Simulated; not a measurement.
Input file:

```
crystal:
  lattice:
    - [-5.6531885842, 1.8843961947, -4.7791519191]
    - [-1.8843961947, -5.6531885842, 4.7791519191]
    - [1.8843961947, 5.6531885842, 4.7791519191]
  atoms:
    - { symbol: Ge, position: [0.4, 0.6, 0.8] }
    - { symbol: Ti, position: [0.0, 0.0, 0.0] }
    - { symbol: Ti, position: [0.8, 0.2, 0.6] }
    - { symbol: Ti, position: [0.6, 0.4, 0.2] }
    - { symbol: Ti, position: [0.2, 0.8, 0.4] }
    - { symbol: Ti, position: [0.7, 0.55, 0.65] }
    - { symbol: Ti, position: [0.3, 0.95, 0.85] }
    - { symbol: Ti, position: [0.1, 0.15, 0.45] }
    - { symbol: Ti, position: [0.9, 0.35, 0.05] }
    - { symbol: Ti, position: [0.5, 0.75, 0.25] }
    - { symbol: O, position: [0.7, 0.7574304757, 0.8574304757] }
    - { symbol: O, position: [0.3, 0.1574304757, 0.0574304757] }
    - { symbol: O, position: [0.1, 0.3574304757, 0.6574304757] }
    - { symbol: O, position: [0.9, 0.5574304757, 0.2574304757] }
    - { symbol: O, position: [0.5, 0.9574304757, 0.4574304757] }
    - { symbol: O, position: [0.6, 0.6074304757, 0.4074304757] }
    - { symbol: O, position: [0.2, 0.0074304757, 0.6074304757] }
    - { symbol: O, position: [1.0, 0.2074304757, 0.2074304757] }
    - { symbol: O, position: [0.8, 0.4074304757, 0.8074304757] }
    - { symbol: O, position: [0.4, 0.8074304757, 0.0074304757] }
    - { symbol: O, position: [0.7, 0.3425695243, 0.4425695243] }
    - { symbol: O, position: [0.3, 0.7425695243, 0.6425695243] }
    - { symbol: O, position: [0.1, 0.9425695243, 0.2425695243] }
    - { symbol: O, position: [0.9, 0.1425695243, 0.8425695243] }
    - { symbol: O, position: [0.5, 0.5425695243, 0.0425695243] }
    - { symbol: O, position: [0.4, 0.3925695243, 0.5925695243] }
    - { symbol: O, position: [1.0, 0.7925695243, 0.7925695243] }
    - { symbol: O, position: [0.8, 0.9925695243, 0.3925695243] }
    - { symbol: O, position: [0.6, 0.1925695243, 0.9925695243] }
    - { symbol: O, position: [0.2, 0.5925695243, 0.1925695243] }
  host:
    lattice:
      - [-1.8843961947, 1.8843961947, 4.7791519191]
      - [1.8843961947, -1.8843961947, 4.7791519191]
      - [1.8843961947, 1.8843961947, -4.7791519191]
    atoms:
      - { symbol: Ti, position: [0.0, 0.0, 0.0] }
      - { symbol: Ti, position: [0.75, 0.25, 0.5] }
      - { symbol: O, position: [0.9574304757, 0.4574304757, 0.5] }
      - { symbol: O, position: [0.2074304757, 0.2074304757, 0.0] }
      - { symbol: O, position: [0.5425695243, 0.0425695243, 0.5] }
      - { symbol: O, position: [0.7925695243, 0.7925695243, 0.0] }
basis:
  ecutwfc: 420
  xc_grid: 2
kpoints:
  mp_grid: { grid: [2, 2, 2], shift: [0.5, 0.5, 0.5] }
hamiltonian:
  xc: pbesol
scf:
  occupations: { method: gaussian, width: 0.02 }
output:
  forces: true
  stress: false
  eigenvalues: true
  charged_corrections: { defect_position: [0.4, 0.6, 0.8] }
  write_density: true
  write_potential: true
  elf: true
  volumetric_format: npy
relax:
  adjacent_minimum: "off"
  f_tol: 0.03
  max_steps: 40
```

Launched as:

```sh
dft run input.yaml --threads 8 --pin off --max-ram 16384MiB --backend cpu --events-out ev --progress --plain --runs-dir out
```

The fields are those of the run's last geometry, not of the input's.

Computed without spin polarisation.

Computed with an electronic-structure code, DFT PBEsol, scalar-relativistic, plane waves, PAW.

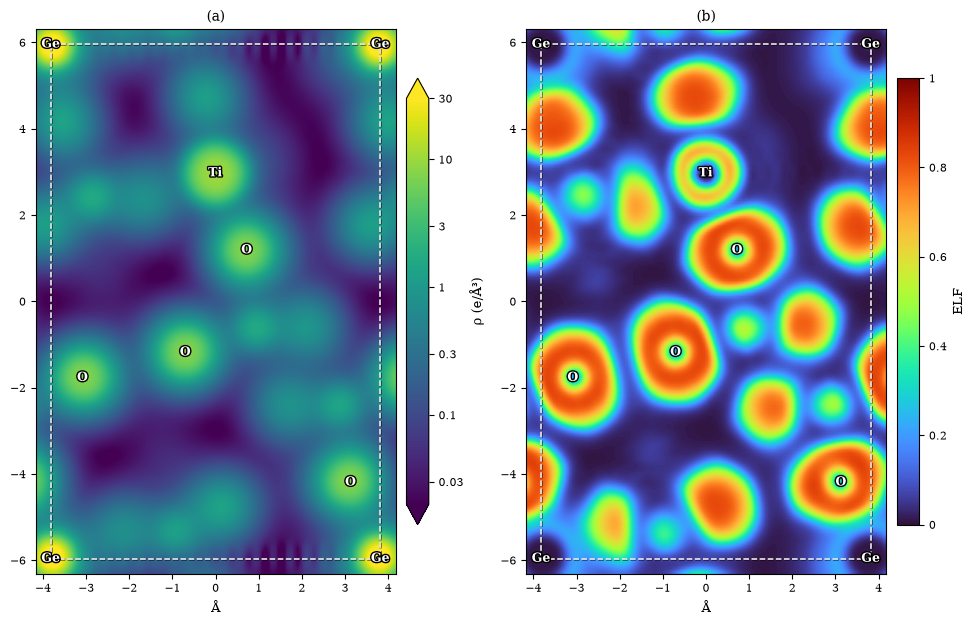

Ti₉GeO₂₀ (cell with a defect). (a) valence pseudo-density; (b) electron localisation function on the (011) plane of the calculation cell.

Core electrons are frozen (PAW), and the valence fields are smoothed inside the atomic spheres.

> What does the map show?

- The section cuts through Ge, Ti and O sites.
- Atoms just off the plane (Ti, 0.7 Å away and O, 0.7 Å away) can leave unmarked features too.
- Ge–O (1.90 Å): ρ is about 0.77 e/Å³ halfway; the ELF peaks at about 0.80 in the valence shell of O, 0.6 Å from its nucleus, and is about 0.45 at the midpoint.
- Ti–O (1.93 Å): ρ at the midpoint is about 0.75 e/Å³; the ELF peaks at about 0.85 in the valence shell of O, 0.6 Å from its nucleus, and is about 0.20 at the midpoint (no shared electron pair shows on this line).
- The density dies away to nearly zero in the voids.
- The features right at Ti lie inside the PAW spheres, where the map follows smoothed inner orbitals and isn't to be read closely.

Time and hardware: the PBEsol relaxation behind this (30 atoms in its input) took 28 s of wall time on 8 threads of Arm Neoverse V2, with a peak memory of 1.1 GiB. The machine was shared, and the program was a development build.
